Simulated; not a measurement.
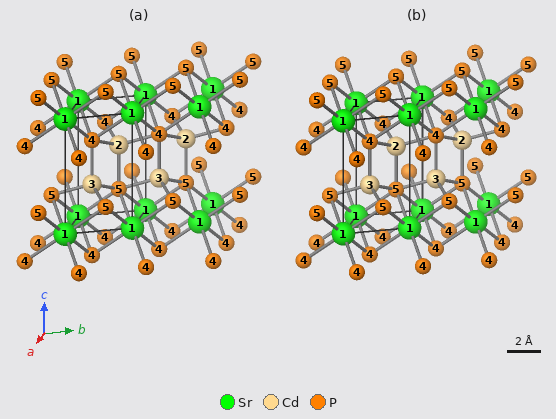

The structure of crystalline SrCd$_{2}$P$_{2}$ (built on the database structure type) before (left) and after (right) a relaxation, at one scale.

Style: ball-and-stick. Shown: the cell of the calculation, repeated 1 × 2 × 1 with one cell outlined, slightly off an axis.

The calculation used DFT, PBEsol, plane waves, PAW. (plane-wave cutoff 420 eV; k-point mesh 6 × 6 × 4; occupations fermi dirac; smearing width 0.02 eV; no spin polarisation; cell and atoms relaxed; force threshold 0.005 eV/Å)

Summarise the run.

The atoms keep their places relative to the cell (all moves are under 0.005 Å). Cell: a = b 4.380 → 4.309 Å (−1.6 %), c 7.319 → 7.183 Å (−1.9 %). Volume −5.0 %. Some distances before and after: Sr1–P4 3.133 → 3.079 Å, Cd2–P5 2.800 → 2.748 Å, Cd2–P4 2.658 → 2.616 Å. The space group stays P-3m1 (No. 164). The energy falls by 11.5 meV per atom in 4 accepted moves (5 points after the start). Largest force component: 0.13 eV/Å at the start, 0.001 eV/Å at the end. The pressure goes from −2.92 to −0.01 GPa. At 1 point the geometry stayed and the basis and grid were re-selected for the new cell (energy shift of 0.2 meV per atom at most each time). The run took 9.6 s on 4 threads of Arm Neoverse V2 (shared host), peak memory 0.49 GiB.
